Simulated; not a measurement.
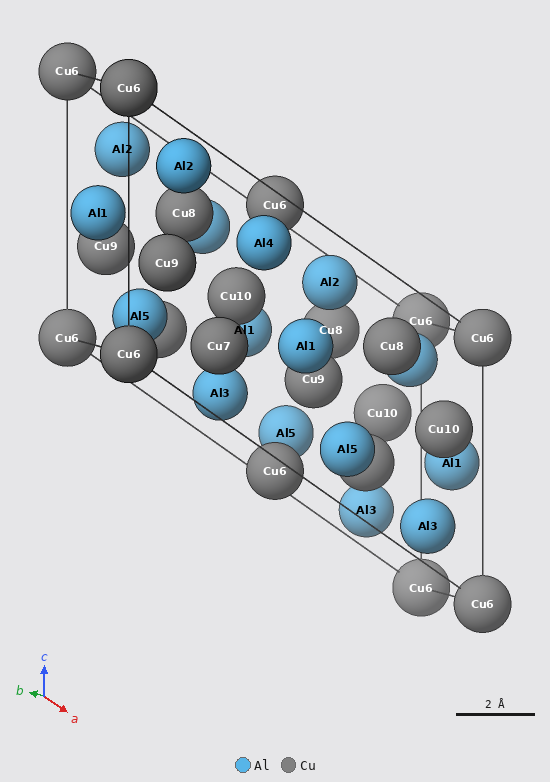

**Figure 1.** The structure as given in the input (spheres-only view of the cell 2 times as large as that of the calculation, set on its symmetry axes, seen slightly off an axis; atoms are numbered from 1 in the order of the input).

# AlCu: a changed input and its effect

System: AlCu (10 atoms in the cell).
Method of run A: DFT LDA, scalar-relativistic, plane waves, PAW, no spin polarisation.

The structure derives from an entry of the Crystallography Open Database. Text and figures count atoms from 1; the logs count them from 0 in places.

Input file, run A:
```yaml
crystal:
  lattice:
    - [6.0326693261, -2.0525, 0.0]
    - [6.0326693261, 2.0525, 0.0]
    - [-3.9605040429, 0.0, 5.6660371475]
  atoms:
    - { symbol: Al, position: [0.5, 0.5, 0.5] }
    - { symbol: Al, position: [0.155, 0.155, 0.853] }
    - { symbol: Al, position: [0.845, 0.845, 0.147] }
    - { symbol: Al, position: [0.382, 0.382, 0.777] }
    - { symbol: Al, position: [0.618, 0.618, 0.223] }
    - { symbol: Cu, position: [0.0, 0.0, 0.0] }
    - { symbol: Cu, position: [0.256, 0.256, 0.272] }
    - { symbol: Cu, position: [0.744, 0.744, 0.728] }
    - { symbol: Cu, position: [0.109, 0.109, 0.446] }
    - { symbol: Cu, position: [0.891, 0.891, 0.554] }
basis:
  ecutwfc: 420
kpoints:
  mp_grid: { grid: [10, 10, 10] }
hamiltonian:
  xc: lda
scf:
  occupations: { method: gaussian, width: 0.1 }
output:
  forces: true
  stress: true
  eigenvalues: true
```

Launched with:
```bash
dft run input.yaml --threads 2 --pin off --max-ram 5120MiB --backend cpu --events-out ev --progress --plain --runs-dir out
```

Hardware: 2 threads of AMD EPYC (Zen 3), 64 GiB of memory available, shared host.

Output, shortened to warnings, some set-up lines, iterations and results (run A):
```
Basis set: ecut = 420 eV, 2765 PW (Γ)
Symmetry: 4 space group operations
k-points: 282 of 1000
Initial density: superposition of atomic densities (neutral atoms: chi_scale 0, normalization atom), corrected by the library's trained network
[...]
SCF iter   1: F=—  HF=-35345.228129 eV  |F-HF|=—  |Δ(HF+E_count)|=         —  Δρ=9.81e-3  dr2=5.35e-2  ethr=1.77e-3  ⟨swp⟩=6.9  Hψ=74969  notcnv=0  defer=212
SCF iter   2: F=—  HF=-35345.211022 eV  |F-HF|=—  |Δ(HF+E_count)|=   1.71e-2  Δρ=2.60e-3  dr2=1.27e-2  ethr=4.86e-5  ⟨swp⟩=2.4  Hψ=34540  notcnv=0  defer=903
SCF iter   3: F=—  HF=-35345.209194 eV  |F-HF|=—  |Δ(HF+E_count)|=   1.83e-3  Δρ=1.85e-3  dr2=4.73e-3  ethr=1.16e-5  ⟨swp⟩=1.5  Hψ=20759  notcnv=0  defer=903
SCF iter   4: F=—  HF=-35345.208000 eV  |F-HF|=—  |Δ(HF+E_count)|=   1.19e-3  Δρ=2.43e-4  dr2=1.12e-4  ethr=4.30e-6  ⟨swp⟩=2.1  Hψ=27042  notcnv=0  defer=903
SCF iter   5: F=—  HF=-35345.207971 eV  |F-HF|=—  |Δ(HF+E_count)|=   2.90e-5  Δρ=7.49e-5  dr2=1.05e-5  ethr=1.02e-7  ⟨swp⟩=2.2  Hψ=26431  notcnv=0  defer=903
SCF iter   6: F=—  HF=-35345.207943 eV  |F-HF|=—  |Δ(HF+E_count)|=   2.80e-5  Δρ=7.77e-5  dr2=5.77e-6  ethr=9.51e-9  ⟨swp⟩=2.0  Hψ=26628  notcnv=0  defer=903
SCF iter   7: F=—  HF=-35345.207942 eV  |F-HF|=—  |Δ(HF+E_count)|=   9.20e-7  Δρ=2.76e-5  dr2=9.77e-7  ethr=5.24e-9  ⟨swp⟩=2.0  Hψ=26108  notcnv=0  defer=903
SCF iter   8: F=—  HF=-35345.207942 eV  |F-HF|=—  |Δ(HF+E_count)|=   2.61e-7  Δρ=7.77e-6  dr2=1.18e-7  ethr=8.88e-10  ⟨swp⟩=2.0  Hψ=25887  notcnv=0  defer=903
SCF iter   9: F=-35345.207942 eV  HF=-35345.207942 eV  |F-HF|=1.87e-8  |Δ(HF+E_count)|=   1.68e-8  Δρ=3.87e-6  dr2=2.34e-8  ethr=9.09e-11  ⟨swp⟩=8.5  Hψ=67409  notcnv=0
SCF 1 converged in 9 iterations: F = -35345.207942 eV  dr2 = 2.34e-8
SCF converged after 9 iterations
Free energy (F): -35345.207942 eV
Harris-Foulkes:  -35345.207942 eV  (|F-HF|=1.87e-8)
Internal energy: -35345.198951 eV  (E = F + TS)
E sigma→0 (E₀):  -35345.203447 eV
Entropy (-TS):   -0.008990 eV (-0.899 meV/atom)
Fermi energy:    11.709761 eV
--- Per-component energies (eV) ---
  E_band       = -2257.418624
  E_kinetic    = 1619.081914
  E_local      = -28317.508597  (includes V_loc(G=0)·N_el)
  E_nonlocal   = 2007.234195
  E_hartree    = 12709.641684
  E_xc         = -646.752174
  E_vxc        = -730.401171  (∫ρ·V_xc dr)
  E_paw        = -10168.555892  (= ΣΔE_a)
  E_vpaw       = -2255.093022  (= ΣTr[D̂ρ^β])
  E_aug_tail   = 0.001059  (compensation charges beyond the density's cutoff)
  E_ewald      = -12550.868025
  E_core_change = 2.526883  (= ΣΔE_core)
  E_smearing   = -0.008990  (= −TS)
  E_closure    = -0.000000  (closes the sum)
  Σ components = -35345.207942   (vs F -35345.207942, Δ=0.00e0)
--- Forces (eV/Å), atoms counted from 1 ---
  atom   1  Al    -0.00000000     0.00000000     0.00000000
  atom   2  Al     0.08437486     0.00000000    -0.27993489
  atom   3  Al    -0.08437486    -0.00000000     0.27993489
  atom   4  Al    -0.08629836     0.00000000    -0.65530557
  atom   5  Al     0.08629836    -0.00000000     0.65530557
  atom   6  Cu     0.00000000     0.00000000     0.00000000
  atom   7  Cu     0.06170366    -0.00000000     0.25551311
  atom   8  Cu    -0.06170366     0.00000000    -0.25551311
  atom   9  Cu     0.10322229     0.00000000     0.05292134
  atom  10  Cu    -0.10322229    -0.00000000    -0.05292134
  max |Σ_I F_I| component: 6.94e-18 eV/Å
--- Stress (GPa, compression-positive) ---
       -7.433249       0.000000       0.423527
        0.000000      -7.765597       0.000000
        0.423527       0.000000      -6.877249
  P = ⅓ Tr σ = -7.3587 GPa (-73.587 kbar)
```

For run B the input was changed thus:
```diff
-  ecutwfc: 420
+  ecutwfc: 500
-  xc: lda
+  xc: r2scan
+  write_density: true
+  write_potential: true
+  elf: true
+  volumetric_format: npy
```

What does this change do to the results?

The total energies belong to different methods, so their difference says nothing on which is more stable or more accurate. The pressure goes from −7.36 to −2.99 GPa. The functional changes from LDA to r2SCAN. The SCF takes 12 iterations against 9. The plane waves at Γ go from 2765 to 3585. On the same kind of shared host run B took about 3.2 times as long.

Output, shortened to warnings, some set-up lines, iterations and results (run B):
```
Basis set: ecut = 500 eV, 3585 PW (Γ), exchange–correlation on 192×192×216 points (64 copies of the dense FFT grid, shifted against one another)
Symmetry: 4 space group operations
k-points: 282 of 1000
Initial density: superposition of atomic densities (neutral atoms: chi_scale 0, normalization atom), corrected by the library's trained network
[...]
SCF iter   1: F=—  HF=-35860.602888 eV  |F-HF|=—  |Δ(HF+E_count)|=         —  Δρ=3.09e-2  dr2=9.10e-1  dr2_τ=2.73e-2  ethr=1.77e-3  ⟨swp⟩=6.9  Hψ=74914  notcnv=0  defer=281
SCF iter   2: F=—  HF=-35860.632413 eV  |F-HF|=—  |Δ(HF+E_count)|=   2.95e-2  Δρ=1.85e-2  dr2=2.29e-1  dr2_τ=5.58e-3  ethr=8.27e-4  ⟨swp⟩=2.0  Hψ=32093  notcnv=0  defer=1165
SCF iter   3: F=—  HF=-35860.534105 eV  |F-HF|=—  |Δ(HF+E_count)|=   9.83e-2  Δρ=6.02e-3  dr2=5.82e-2  dr2_τ=1.63e-4  ethr=2.08e-4  ⟨swp⟩=2.7  Hψ=33138  notcnv=0  defer=1165
SCF iter   4: F=—  HF=-35860.520514 eV  |F-HF|=—  |Δ(HF+E_count)|=   1.36e-2  Δρ=1.35e-3  dr2=3.08e-3  dr2_τ=2.31e-5  ethr=5.29e-5  ⟨swp⟩=1.0  Hψ=21519  notcnv=0  defer=1165
SCF iter   5: F=—  HF=-35860.522280 eV  |F-HF|=—  |Δ(HF+E_count)|=   1.77e-3  Δρ=2.42e-3  dr2=5.72e-3  dr2_τ=2.73e-5  ethr=2.80e-6  ⟨swp⟩=2.0  Hψ=32984  notcnv=0  defer=1165
SCF iter   6: F=—  HF=-35860.521247 eV  |F-HF|=—  |Δ(HF+E_count)|=   1.03e-3  Δρ=4.23e-4  dr2=4.49e-4  dr2_τ=2.39e-6  ethr=2.80e-6  ⟨swp⟩=2.0  Hψ=25940  notcnv=0  defer=1165
SCF iter   7: F=—  HF=-35860.521161 eV  |F-HF|=—  |Δ(HF+E_count)|=   8.59e-5  Δρ=2.94e-4  dr2=1.16e-4  dr2_τ=2.65e-7  ethr=4.08e-7  ⟨swp⟩=2.2  Hψ=26960  notcnv=0  defer=1165
SCF iter   8: F=—  HF=-35860.521163 eV  |F-HF|=—  |Δ(HF+E_count)|=   2.33e-6  Δρ=1.71e-4  dr2=3.05e-5  dr2_τ=1.34e-7  ethr=1.05e-7  ⟨swp⟩=2.0  Hψ=26902  notcnv=0  defer=1165
SCF iter   9: F=—  HF=-35860.521189 eV  |F-HF|=—  |Δ(HF+E_count)|=   2.56e-5  Δρ=9.82e-5  dr2=9.63e-6  dr2_τ=4.70e-8  ethr=2.77e-8  ⟨swp⟩=2.0  Hψ=32924  notcnv=0  defer=1165
SCF iter  10: F=—  HF=-35860.521188 eV  |F-HF|=—  |Δ(HF+E_count)|=   1.12e-6  Δρ=2.60e-5  dr2=1.04e-6  dr2_τ=7.26e-9  ethr=8.76e-9  ⟨swp⟩=2.0  Hψ=23930  notcnv=0  defer=1165
SCF iter  11: F=—  HF=-35860.521188 eV  |F-HF|=—  |Δ(HF+E_count)|=   1.26e-7  Δρ=1.63e-5  dr2=2.93e-7  dr2_τ=1.98e-9  ethr=9.43e-10  ⟨swp⟩=2.0  Hψ=27194  notcnv=0  defer=1165
SCF iter  12: F=-35860.521188 eV  HF=-35860.521188 eV  |F-HF|=4.23e-8  |Δ(HF+E_count)|=   5.78e-8  Δρ=8.55e-6  dr2=6.21e-8  dr2_τ=5.61e-10  ethr=9.09e-11  ⟨swp⟩=14.0  …
SCF 1 converged in 12 iterations: F = -35860.521188 eV  dr2 = 6.21e-8
SCF converged after 12 iterations
Free energy (F): -35860.521188 eV
Harris-Foulkes:  -35860.521188 eV  (|F-HF|=4.23e-8)
Internal energy: -35860.512776 eV  (E = F + TS)
E sigma→0 (E₀):  -35860.516982 eV
Entropy (-TS):   -0.008412 eV (-0.841 meV/atom)
Fermi energy:    11.903893 eV
--- Per-component energies (eV) ---
  E_band       = -2372.765257
  E_kinetic    = 1614.279276
  E_local      = -28344.619027  (includes V_loc(G=0)·N_el)
  E_nonlocal   = 2003.010881
  E_hartree    = 12764.828839
  E_xc         = -606.665954
  E_vxc        = -787.552710  (∫ρ·V_xc dr)
  E_paw        = -10738.673406  (= ΣΔE_a)
  E_vpaw       = -2440.643568  (= ΣTr[D̂ρ^β])
  E_aug_tail   = 0.000720  (compensation charges beyond the density's cutoff)
  E_vtau       = 53.058510  (kinetic-family band-sum trace: ∫τ·v_τ [+ j·A + Jᵃ·Aᵃ] dr)
  E_ewald      = -12550.868025
  E_core_change = -1.806080  (= ΣΔE_core)
  E_smearing   = -0.008412  (= −TS)
  E_closure    = -0.000000  (closes the sum)
  Σ components = -35860.521188   (vs F -35860.521188, Δ=0.00e0)
--- Forces (eV/Å), atoms counted from 1 ---
  atom   1  Al     0.00000000     0.00000000    -0.00000000
  atom   2  Al     0.13651939     0.00000000    -0.29870384
  atom   3  Al    -0.13651939    -0.00000000     0.29870384
  atom   4  Al    -0.05642046     0.00000000    -0.67621821
  atom   5  Al     0.05642046    -0.00000000     0.67621821
  atom   6  Cu     0.00000000     0.00000000     0.00000000
  atom   7  Cu     0.09219896    -0.00000000     0.27665452
  atom   8  Cu    -0.09219896     0.00000000    -0.27665452
  atom   9  Cu     0.08716291     0.00000000     0.05431333
  atom  10  Cu    -0.08716291    -0.00000000    -0.05431333
  max |Σ_I F_I| component: 5.55e-17 eV/Å
--- Stress (GPa, compression-positive) ---
       -3.354447       0.000000       0.778624
        0.000000      -3.312695       0.000000
        0.778624       0.000000      -2.297079
  P = ⅓ Tr σ = -2.9881 GPa (-29.881 kbar)
```

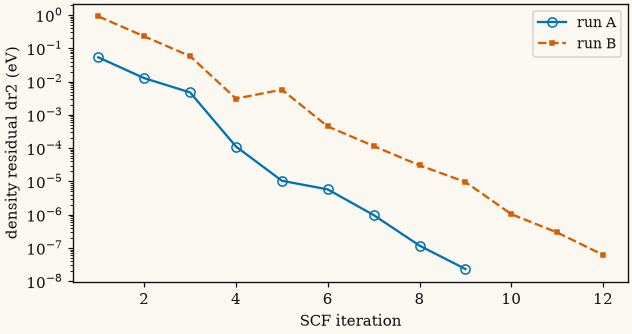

**Figure 2.** Convergence of the two runs: density residual dr2 against the SCF iteration. Run A takes 9 iterations in all, and run B takes 12.

The two runs side by side:

```tsv
quantity	run A	run B
outcome	converged	converged
free energy per atom (eV)	−3534.5208	−3586.0521
energy per atom, smearing taken to zero (eV)	−3534.5203	−3586.0517
gap on the mesh (eV)	0.00	0.00
pressure (GPa)	−7.36	−2.99
largest force (eV/Å)	0.661	0.679
SCF iterations	9	12
irreducible k-points	282	282
plane waves at Γ	2765	3585
wall time (shared host)	49 s	2.6 min
```

For run A: The cell is under a tension of 7.4 GPa at this level, so it is not at its volume of zero pressure.
